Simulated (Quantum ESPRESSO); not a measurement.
Relaxation of cell and atoms, with input and output: OsSi

- system: OsSi (Pm-3m, 2 atoms in the cell)
- method: Kohn-Sham DFT of a periodic cell, LDA with rVV10, PseudoDojo 0.4.1 SR LDA standard, no spin polarisation (Quantum ESPRESSO 7.5)

The structure derives from a Materials Project entry.

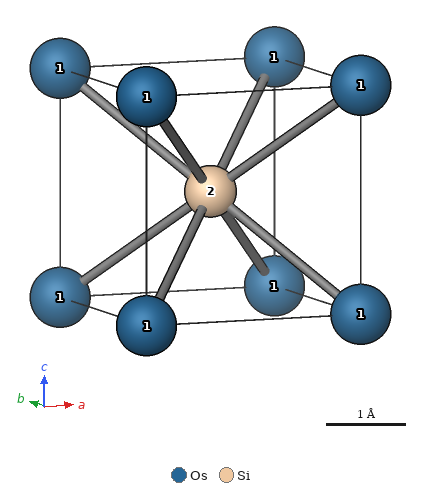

**Figure 1.** The structure as given in the input (ball-and-stick view of the cell of the calculation, seen slightly off an axis; atoms are numbered from 1 in the order of the input). Near neighbours in the crystal (not all of them lie inside the picture): Os has 8 Si at 2.54 Å; Si has 8 Os at 2.54 Å.

### The input
```python
import numpy as np
from ase.calculators.espresso import Espresso, EspressoProfile
from ase.io import read

atoms = read('SiOs.xyz')

input_data = {
    'control': {'calculation': 'scf', 'prefix': 'pwscf', 'outdir': './tmp', 'tprnfor': True, 'tstress': True, 'disk_io': 'low'},
    'system': {'ecutwfc': 74.0, 'nbnd': 16, 'input_dft': 'sla+pw+nogx+nogc+vv10', 'occupations': 'smearing', 'smearing': 'gaussian', 'degauss': 0.00734986, 'nosym': True},
    'electrons': {'conv_thr': 4e-10, 'electron_maxstep': 120, 'mixing_beta': 0.5, 'startingwfc': 'random'},
}
pseudopotentials = {'Os': 'Os.upf', 'Si': 'Si.upf'}
profile = EspressoProfile(command='pw.x', pseudo_dir='pseudo')
dft = Espresso(profile=profile, input_data=input_data, pseudopotentials=pseudopotentials, kpts=(9, 9, 9), koffset=(0, 0, 0))
atoms.calc = dft

from ase.optimize import BFGS
from ase.filters import FrechetCellFilter
done = BFGS(FrechetCellFilter(atoms), trajectory='opt.traj').run(fmax=0.02, steps=30)
print('converged', done)
print('cell (A)', np.round(atoms.cell.cellpar(), 5))
print(f'energy {atoms.get_potential_energy():.8f} eV')
print('forces (eV/A)')
print(np.round(atoms.get_forces(), 6))
print('stress (eV/A^3, Voigt)')
print(np.round(atoms.get_stress(), 8))
print(f'Fermi level {dft.get_fermi_level():.4f} eV')
```

### File SiOs.xyz
```
2
Lattice="2.9377890000 0.0000000000 0.0000000000 0.0000000000 2.9377890000 0.0000000000 0.0000000000 0.0000000000 2.9377890000" Properties=species:S:1:pos:R:3 pbc="T T T"
Os     0.0000000000      0.0000000000      0.0000000000
Si     1.4688945000      1.4688945000      1.4688945000
```

Command:
```bash
OMP_NUM_THREADS=1 python run.py
```

### Log
```
Step          Energy          fmax
BFGS:    0    -2871.164630        0.759864
BFGS:    1    -2871.182984        0.365510
BFGS:    2    -2871.188267        0.016706
converged True
cell (A) [ 2.90723  2.90723  2.90723 90.      90.      90.     ]
energy -2871.18826738 eV
forces (eV/A)
[[ 0. -0.  0.]
 [-0.  0. -0.]]
stress (eV/A^3, Voigt)
[-0.00135887 -0.00135887 -0.00135979 -0.          0.          0.        ]
Fermi level 21.5831 eV
```

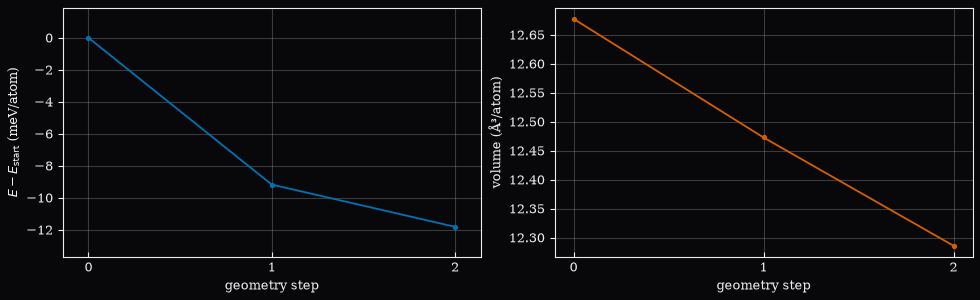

**Figure 2.** Progress of the relaxation, step by step (steps are counted from 0).

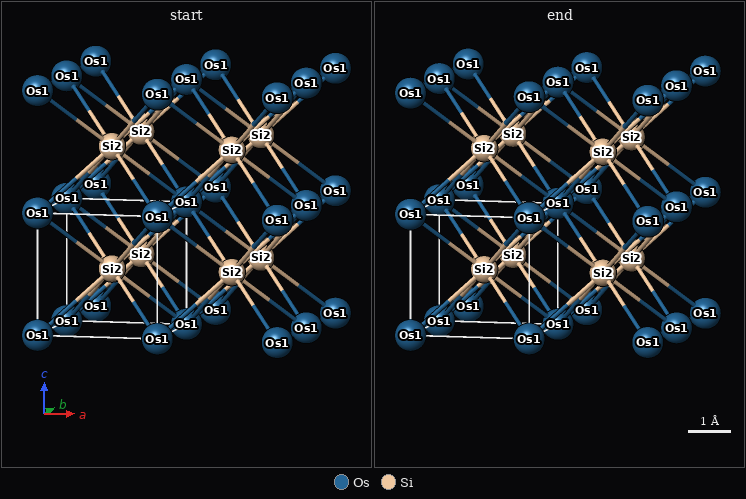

**Figure 3.** Before (left) and after (right) the relaxation, at one scale (ball-and-stick view of the cell of the calculation, repeated 2 × 2 × 2, seen slightly off an axis). Over 2 geometry steps the energy falls by 11.8 meV per atom. All forces vanish by symmetry, so only the cell relaxes. The atoms keep their places relative to the cell (all moves are under 0.005 Å). Cell: a = b = c 2.938 → 2.907 Å (−1.0 %). Volume −3.1 %. Distances before and after: Os1–Si2 2.544 → 2.518 Å. The space group stays Pm-3m (No. 221). (Atoms are counted from 1 in the order of the input.)

### Results in brief

| quantity | value |
| --- | --- |
| outcome | converged |
| space group (tolerance 0.01 Å) | Pm-3m (221) |
| electrons treated | 20 |
| free energy | −2871.1885 eV |
| Fermi energy | 21.583 eV |
| gap on the k-point mesh | none (metallic) |
| pressure | 0.22 GPa |
| final volume | 24.57 Å³ |
| largest force (length of the vector) at the end | under 0.001 eV/Å |
| final cell | a = 2.907 Å, b = 2.907 Å, c = 2.907 Å, α = 90.00°, β = 90.00°, γ = 90.00° |
| hardware | 1 thread of Arm Neoverse V1, 24 GiB of memory available, shared host |
| wall time | 5.9 min |
| peak memory | 0.22 GiB |

### Remarks

Settings noted for this run: smearing set to gaussian (from fixed); width set to 0.1; startingwfc set to random; nosym set to true. Also noted for this run: rVV10 parameter b fitted to another functional; SCF correction compared to forces is large. Points of doubt noted for this run: rvv10 parameter b fitted to another functional. Spin–orbit coupling is left out, which matters for Os.
